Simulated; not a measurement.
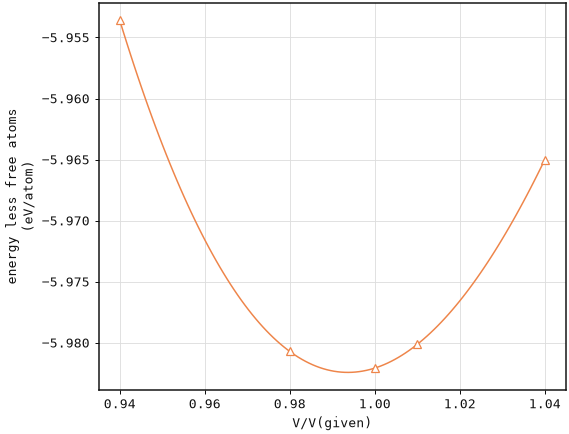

The figure shows the energy less free atoms against V/V(given) for InRh, space group Pm-3m (No. 221).

Starting cell:
```
CELL_PARAMETERS angstrom
3.19600 0.00000 0.00000
0.00000 3.19600 0.00000
0.00000 0.00000 3.19600
ATOMIC_POSITIONS crystal
In 0.50000 0.50000 0.50000
Rh 0.00000 0.00000 0.00000
```

How it was computed, with an electronic-structure code: periodic Kohn-Sham DFT of a crystal at fixed atoms, scaled to the stated factor times the given cell, energy less spherical unpolarised free atoms. Level: PBEsol.

| setting | value |
| --- | --- |
| method | all-electron LAPW |
| relativity | scalar |
| k mesh | 10×10×10 |
| occupations | Fermi–Dirac |
| smearing width | 0.03 eV |
| basis error target | 1 (meV/atom) |
| nucleus | Gaussian |

V(given) is 16.32 Å³/atom.

This calculation gives: equilibrium volume 16.22 Å³/atom and bulk modulus 174 GPa.

Now In is replaced by Y on all its sites, which gives YRh in the same structure. The second calculation uses k mesh 11×11×11 and smearing width 0.05 eV. What happens?

The equilibrium volume rises from 16.22 to 19.36 Å³/atom (+19 %) and the bulk modulus falls from 174 to 121 GPa (−30 %).

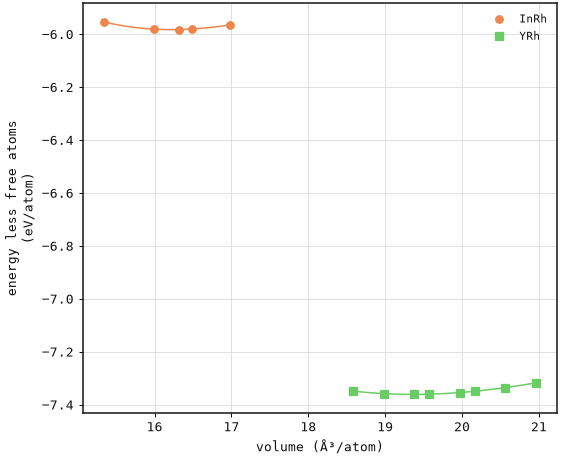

The two results together.

V0 and the bulk modulus come from third-order Birch–Murnaghan fits.

Cost: 13 timed runs behind this (inputs of 2 atoms) needed 17 to 38 s of wall time each (median 18 s), on one thread of Arm Neoverse V2 or Intel Xeon Platinum 8259CL (Skylake/Cascade Lake). Launch command: `dft run input.yaml --threads 1 --pin off --max-ram 3072MiB --backend cpu --events-out ev --progress --plain --runs-dir out`. The hosts were shared with other jobs. The program was a development build.
